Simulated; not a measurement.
A series of calculations on Sn2Pt

### Relaxation

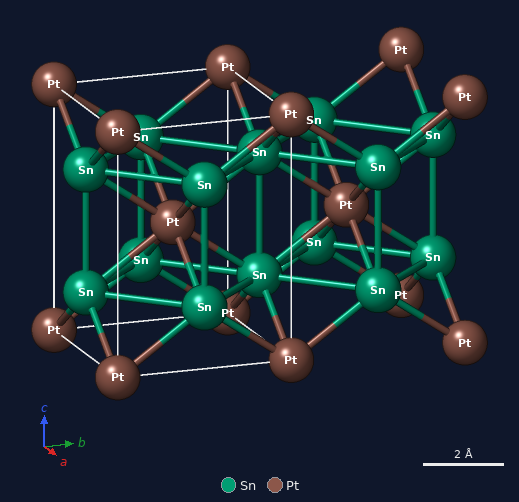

This is the input geometry for a relaxation of a crystal of Sn2Pt (set up in I4/mmm). The picture is a ball-and-stick view of the cell of the calculation, repeated 1 × 2 × 1 with one cell outlined, seen slightly off an axis.

Case: biaxial strain in the a-b plane of +1.5 %; c and atoms relaxed.

Level of theory: DFT PBEsol, scalar-relativistic, plane waves, PAW.

Input file:
```yaml
crystal:
  lattice:
    - [3.2760023252, 3.2760023252, 0.0]
    - [-3.2760023252, 3.2760023252, 0.0]
    - [0.0, 0.0, 6.3970804025]
  atoms:
    - { symbol: Sn, position: [0.0, 0.5, 0.75] }
    - { symbol: Sn, position: [0.5, 0.0, 0.75] }
    - { symbol: Sn, position: [0.5, 0.0, 0.25] }
    - { symbol: Sn, position: [0.0, 0.5, 0.25] }
    - { symbol: Pt, position: [0.0, 0.0, 0.0] }
    - { symbol: Pt, position: [0.5, 0.5, 0.5] }
basis:
  ecutwfc: 420
kpoints:
  mp_grid: { grid: [8, 8, 6] }
hamiltonian:
  xc: pbesol
scf:
  occupations: { method: gaussian, width: 0.1 }
output:
  forces: true
  stress: true
  eigenvalues: true
relax:
  adjacent_minimum: "off"
  f_tol: 0.008
  max_steps: 40
  cell: { stress_tol: 0.015, fix: [a, b, gamma] }
```

Launched with:
```bash
dft run input.yaml --threads 1 --pin off --max-ram 2560MiB --backend cpu --events-out ev --progress --plain --runs-dir out
```

**What does the optimiser find from here?**

After 1 accepted move (3 points after the start) the energy has fallen by 1.4 meV per cell of the calculation. All forces vanish by symmetry, so only the cell relaxes. Pressure: −2.16 GPa at the start and −1.70 GPa at the end. The line search rejected the trial step at point 1 of the run, counted from 0. The SCF was repeated once at an unchanged geometry on a basis and grid sized afresh for the cell, which shifted the energy by 0.3 meV per cell of the calculation at most. The atoms keep their places relative to the cell (all moves are under 0.005 Å). Cell: a = b unchanged at 4.633 Å, c 6.397 → 6.368 Å (−0.5 %). Volume −0.5 %. Among the contacts that change: Sn1–Sn4 3.199 → 3.184 Å, Sn1–Pt5 2.815 → 2.811 Å. The space group stays I4/mmm (No. 139). Cost: 2.1 min on 1 thread of Arm Neoverse V1 (shared host), peak memory 0.6 GiB.

### Relaxation

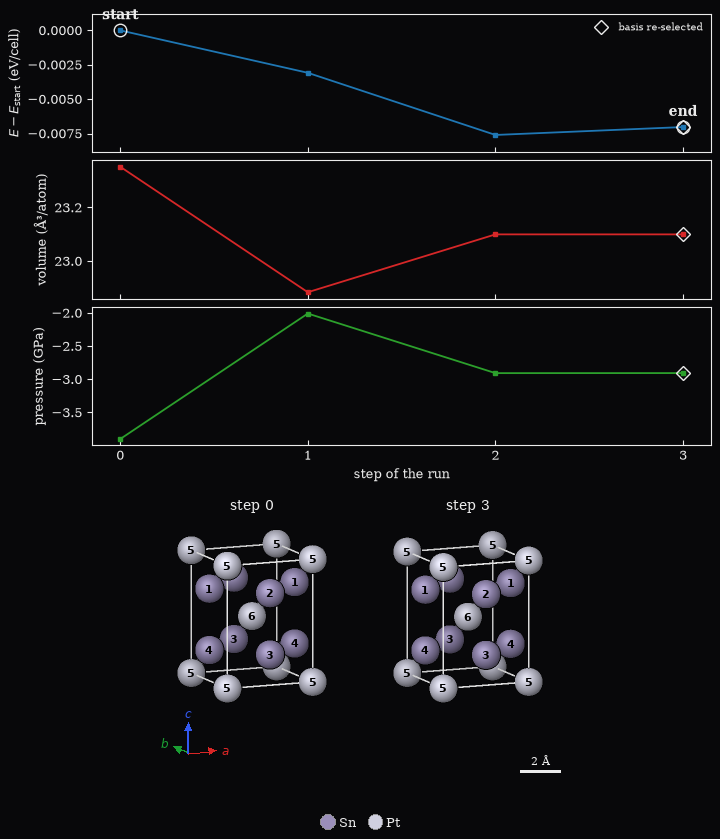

First and last geometry of a relaxation of solid Sn2Pt (set up in I4/mmm), with the history of the run. The picture is a spheres-only view of the cell of the calculation, seen slightly off an axis.

Case: biaxial strain in the a-b plane of +3.0 %; c and atoms relaxed.

These are results of DFT PBEsol, scalar-relativistic, plane waves, PAW, not measurements. Settings: plane-wave cutoff 420 eV; k-point mesh 8 × 8 × 6; occupations gaussian; smearing width 0.1 eV; no spin polarisation; cell relaxed at fixed a, b, gamma; force threshold 0.008 eV/Å; at most 40 steps.

Read the history and describe the run.

It converged. The atoms keep their places relative to the cell (all moves are under 0.005 Å). Cell: a = b unchanged at 4.701 Å, c 6.339 → 6.270 Å (−1.1 %). Volume −1.1 %. Some distances before and after: Sn1–Sn4 3.169 → 3.135 Å, Sn1–Pt5 2.835 → 2.825 Å. The space group stays I4/mmm (No. 139). The energy falls by 7.0 meV per cell of the calculation in 2 accepted moves (3 points after the start). All forces vanish by symmetry, so only the cell relaxes. Pressure: −3.90 GPa at the start and −2.91 GPa at the end. At 1 point the geometry stayed and the basis and grid were re-selected for the new cell (energy shift of 0.6 meV per cell of the calculation at most each time).

### Series

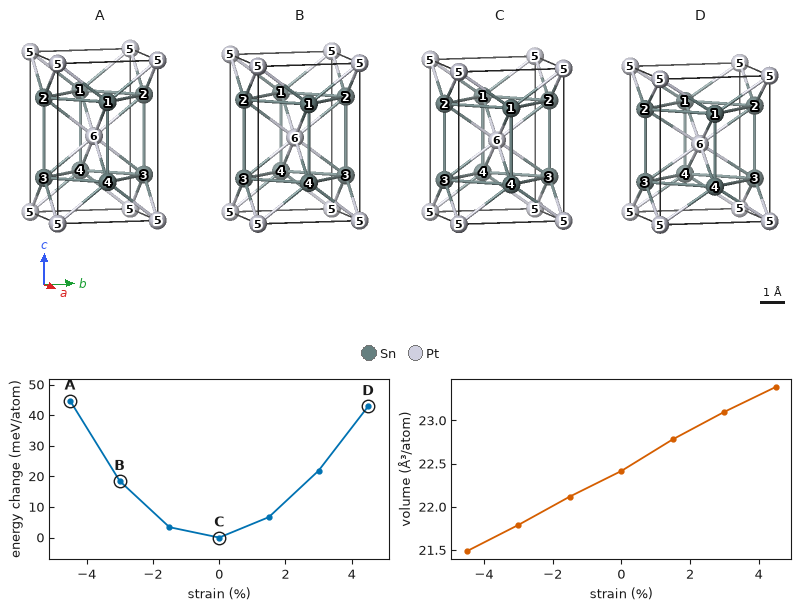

Members of a series of calculations on solid Sn₂Pt (set up in Fm-3m), marked on the first curve. The picture is a ball-and-stick view of the cell of the calculation, seen slightly off an axis.

Level of theory: DFT PBEsol, scalar-relativistic, plane waves, PAW. (plane-wave cutoff 420 eV; k-point mesh 8 × 8 × 6; occupations gaussian; smearing width 0.1 eV; no spin polarisation)

Question: Describe the series.

Answer: Biaxial strain in the a–b plane, c and atoms relaxed. A (strain −4.5 %): energy change 44.8 meV/atom, volume 21.49 Å³ per atom. B (strain −3.0 %): energy change 18.5 meV/atom, volume 21.79 Å³ per atom. C (strain 0.0 %): energy change 0.0 meV/atom, volume 22.42 Å³ per atom. D (strain 4.5 %): energy change 42.9 meV/atom, volume 23.39 Å³ per atom. The rest compares A with D. The drawn cell changes as follows: a = b 4.359 → 4.770 Å (+9.4 %), c 6.785 → 6.168 Å (−9.1 %); the volume changes by +8.8 %. Some distances before and after: Sn–Sn 3.392 → 3.084 Å, Sn–Sn 3.082 → 3.373 Å, Pt–Sn 2.762 → 2.840 Å.
